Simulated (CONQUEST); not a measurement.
## SrAl$_{2}$Si$_{2}$: 7 runs along one coordinate

System: SrAl$_{2}$Si$_{2}$ (P-3m1, 10 atoms in the cell).
Method: Kohn-Sham DFT of a periodic cell, PBEsol, PseudoDojo NC PBEsol, no spin polarisation (CONQUEST 1.3).

The 7 runs differ only in the geometry, by an even scaling of the cell at fixed fractional positions. The structure derives from a Materials Project entry.

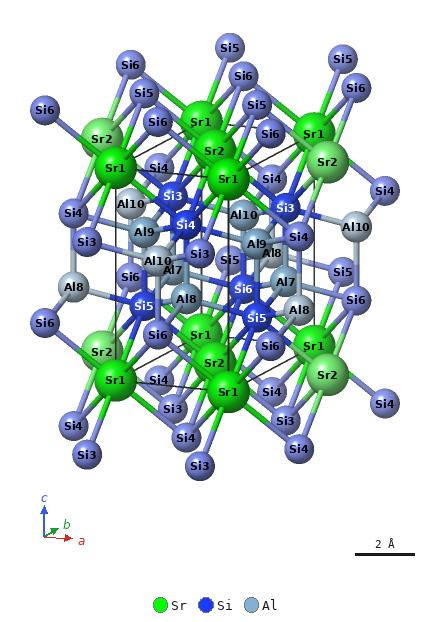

Figure 1. The structure of run 4 (ball-and-stick view of the cell of the calculation, seen slightly off an axis; neighbours outside the cell are drawn fainter; atoms are numbered from 1 in the order of the input).

**Input of run 4**
```
IO.Title SrAl2Si2
IO.Coordinates coords.dat
IO.FractionalAtomicCoords T
IO.Iprint 2
IO.Iprint_init 1
General.NumberOfSpecies 3
General.PseudopotentialType hamann
AtomMove.TypeOfRun static
AtomMove.FullStress T
Grid.PointsAlongX 40
Grid.PointsAlongY 72
Grid.PointsAlongZ 72
DM.SolutionMethod diagon
Diag.MPMesh T
Diag.GammaCentred T
Diag.MPMeshX 6
Diag.MPMeshY 4
Diag.MPMeshZ 4
Diag.kT 0.00183747
minE.SCTolerance 1e-6
SC.MaxIters 100
IO.AtomChargeOutput T
%block ChemicalSpeciesLabel
1 87.620 Sr
2 28.090 Si
3 26.980 Al
%endblock
```

Command:
```bash
OMP_NUM_THREADS=1 Conquest
```

Lattice vectors (Å) and fractional positions of run 4:
```
   4.190385    0.000000    0.000000
   0.000000    7.257960    0.000000
   0.000000    0.000000    7.439216
Sr  0.000000  0.000000  0.000000
Sr  0.500000  0.500000  0.000000
Si  0.000000  0.666667  0.721937
Si  0.500000  0.166667  0.721937
Si  0.000000  0.333333  0.278063
Si  0.500000  0.833333  0.278063
Al  0.000000  0.666667  0.375904
Al  0.500000  0.166667  0.375904
Al  0.000000  0.333333  0.624096
Al  0.500000  0.833333  0.624096
```

Run 5 has the same physical settings and fractional positions; its lattice vectors (Å) are:
```
   4.218137    0.000000    0.000000
   0.000000    7.306027    0.000000
   0.000000    0.000000    7.488483
```

**Results, with one run withheld**

| run | volume per atom (Å³) | free energy per atom, from the lowest run given (meV) | pressure (GPa) |
| --- | --- | --- | --- |
| 1 | 21.268 | 16.03 | 4.24 |
| 2 | 21.720 | 6.47 | 2.57 |
| 3 | 22.173 | 1.28 | 1.14 |
| 4 | 22.625 | 0.00 | −0.22 |
| 5 | 23.078 | ? | ? |
| 6 | 23.530 | 7.91 | −2.52 |
| 7 | 23.983 | 16.42 | −3.50 |

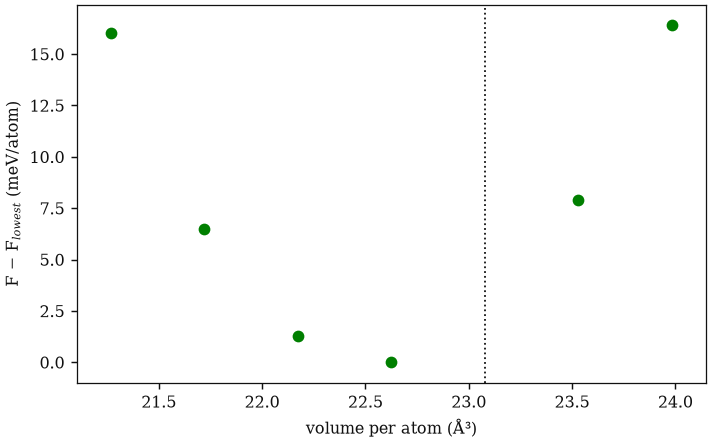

Figure 2. Free energy per atom of the runs given; the dotted line marks run 5.

Estimate the energy of run 5 from the others.

A cubic polynomial in V^(−2/3) (the Birch–Murnaghan form), fitted to the 6 runs given, misses them by at most 0.01 meV per atom. With x = V^(−2/3) − 0.12541 Å⁻², it reads F = −0.024997 + 163.75 x + 6.4682e+05 x² − 2.4087e+05 x³ (meV per atom). At run 5 it gives 2.34 meV per atom, and the run itself gives 2.32. The slope of the fit gives a pressure −dF/dV of −1.42 GPa there, and the run prints −1.41 GPa. The fit has its minimum at 22.551 Å³ per atom, where V d²F/dV² gives 64.1 GPa. Cell shape and fractional positions are held, so this is the stiffness under even scaling; the relaxed bulk modulus wasn't computed.

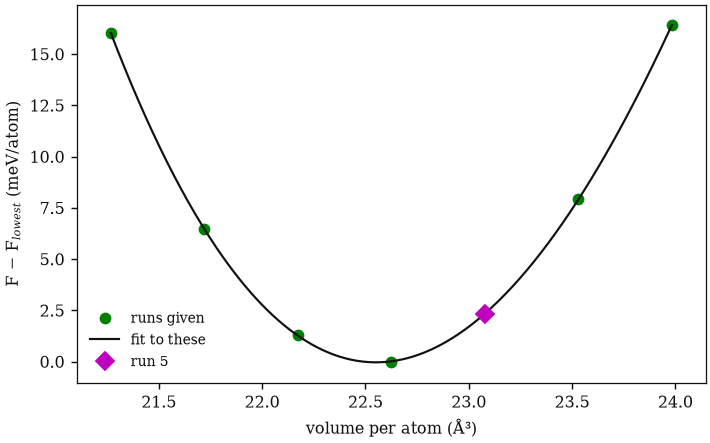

Figure 3. The fit and the withheld run.

**Some lines of the output (run 5)**
```
[...]
          DFT Total Energy                 :       -94.662254377933834 Ha
          Free Energy (E-TS)               :       -94.665927896364536 Ha
          DFT Total Energy                 :       -94.659052974675504 Ha
          Free Energy (E-TS)               :       -94.667901915800357 Ha
          DFT Total Energy                 :       -94.650960222631696 Ha
          Free Energy (E-TS)               :       -94.664569339015571 Ha
          DFT Total Energy                 :       -94.663992919844560 Ha
          Free Energy (E-TS)               :       -94.664562729790944 Ha
          DFT Total Energy                 :       -94.664013217474988 Ha
          Free Energy (E-TS)               :       -94.664562563947314 Ha
          DFT Total Energy                 :       -94.664014837125166 Ha
      | Free Energy as E-TS      =       -94.664562563947314 Ha
      |* DFT total energy        =       -94.664014837125166 Ha
    force: Average pressure:     -1.41184940 GPa
```

Notes: With a small basis of atomic orbitals these values can differ much from converged plane-wave results.

Time and hardware: 7 timed runs behind this (PBEsol equation of state) took 2 to 2.5 min of wall time each (median 2.1 min), on one thread of Intel Xeon Platinum 8488C (Sapphire Rapids). The hosts were shared, so the times are rough.
